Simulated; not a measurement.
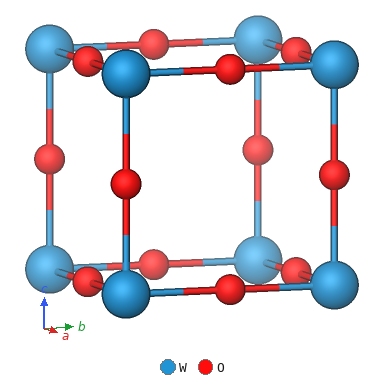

System: WO₃, space group Pm-3m (No. 221). The picture shows the cell.

Structure:
```yaml
crystal:
  lattice:
    - [3.80620, 0.00000, 0.00000]
    - [0.00000, 3.80620, 0.00000]
    - [0.00000, 0.00000, 3.80620]
  atoms:
    - { symbol: W, position: [0.00000, 0.00000, 0.00000] }
    - { symbol: O, position: [0.50000, 0.00000, 0.00000] }
    - { symbol: O, position: [0.00000, 0.50000, 0.00000] }
    - { symbol: O, position: [0.00000, 0.00000, 0.50000] }
```

Method: plane-wave DFT, no spin polarisation; elastic constants in Voigt order on the axes of the given cell. Level: PBE.

```tsv
setting	value
k mesh	5×5×5
occupations	fixed
potentials	built-in PAW
wave cutoff	420 eV
density cutoff	1680 eV
program settings	xc grid level 2, xc grid task forces
```

Describe the result: the Young's modulus as a surface whose radius and colour give its value in each direction.

Over all directions E runs from 188 to 644 GPa, a ratio of 3.4, a strong anisotropy. E is 644 GPa along x, y and z alike, and 188 GPa along the body diagonal x + y + z. The Hill averages are K = 250 GPa and G = 130 GPa; K/G = 1.92.

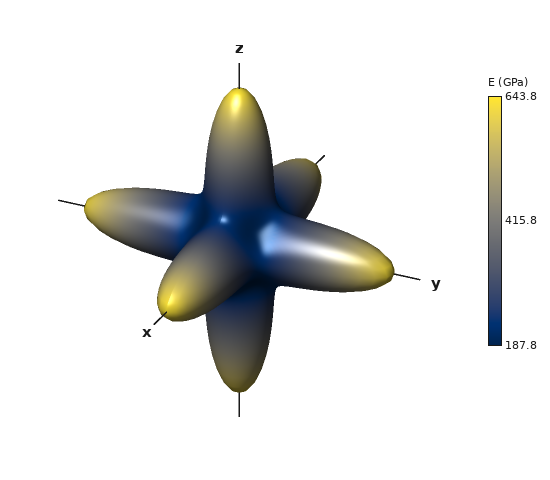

Limits of the calculation: cell stressed by over 3 GPa.

Timing: a run of the PBE elastic-constant calculation behind this (4 atoms in its input) took 5.7 s of wall time on one thread of Intel Xeon at 2.3 GHz, with a peak memory of 0.35 GiB. Launch command: `dft run input.yaml --threads 1 --pin off --max-ram 3584MiB --backend cpu --events-out ev --progress --plain --runs-dir out`. The host was shared, so the time is rough. The program was a development build.
